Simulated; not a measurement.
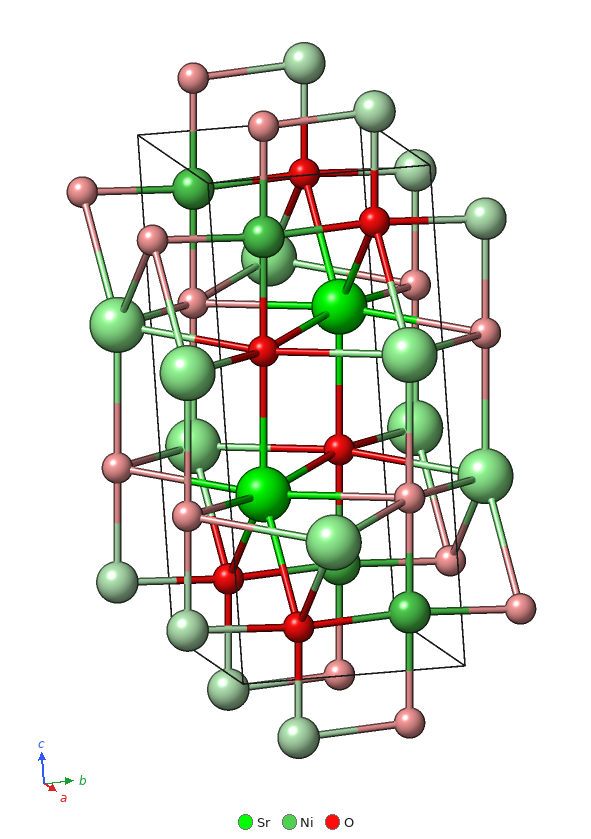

The figure gives a ball-and-stick picture of the atoms, viewed slightly off an axis. The edges of the cell (the run's own, in a reduced setting) are marked. Bonds that leave the box are completed with the atoms at their other ends, in fainter colours.

```yaml
crystal:
  lattice:
    - [3.61146, 0.00000, 0.00000]
    - [0.00000, 0.00000, 3.94830]
    - [-1.80573, -8.25059, 0.00000]
  atoms:
    - { symbol: Sr, position: [0.66900, 0.25000, 0.33800] }
    - { symbol: Sr, position: [0.33100, 0.75000, 0.66200] }
    - { symbol: Ni, position: [0.93900, 0.25000, 0.87800] }
    - { symbol: Ni, position: [0.06100, 0.75000, 0.12200] }
    - { symbol: O, position: [0.05500, 0.25000, 0.11000] }
    - { symbol: O, position: [0.94500, 0.75000, 0.89000] }
    - { symbol: O, position: [0.81900, 0.25000, 0.63800] }
    - { symbol: O, position: [0.18100, 0.75000, 0.36200] }
```

Method used: DFT, PAW plane waves, r2SCAN+U. It ran with plane-wave cutoff 500 eV, k-points about 0.36 Å⁻¹ apart, Gaussian smearing of 0.26 eV, U_eff = 2.11 eV on Ni d, collinear spins.

List the Bader charges.

Sr +1.58 e; Ni +1.03 e; O -1.39 to -1.21 e.

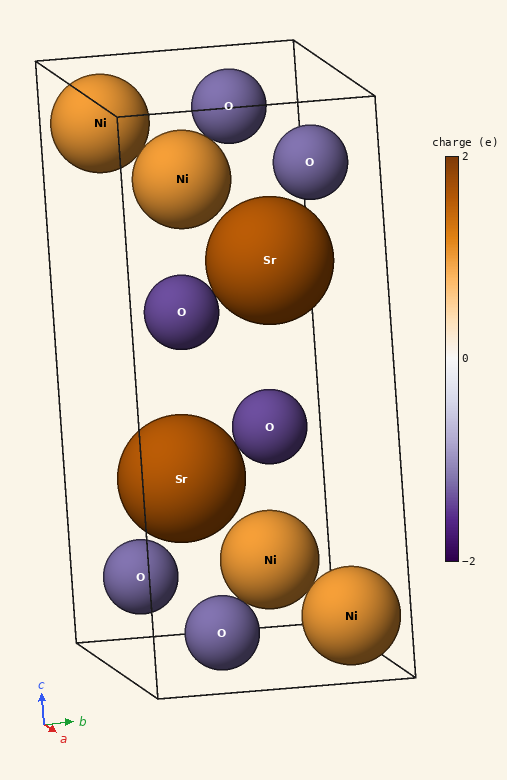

The atoms coloured by those charges.

Provenance: a structure as deposited in the Crystallography Open Database, scaled to 102.6 % of the listed volume; not relaxed. It was run through an electronic-structure code as a DFT input.

At this level of theory the cell isn't at rest (stretched, at -7 GPa and force components up to 1.0 eV/Å), so its distances can differ from those at equilibrium, the more so the softer the solid.

Time and hardware: the run behind this (8 atoms in its input) took 7.1 min of wall time on one thread of Intel Xeon Platinum 8375C (Ice Lake). Command: `dft run input.yaml --threads 1 --pin off --max-ram 2560MiB --backend cpu --events-out ev --progress --plain --runs-dir out`. The host was shared, so the time is rough. The program was a development build.
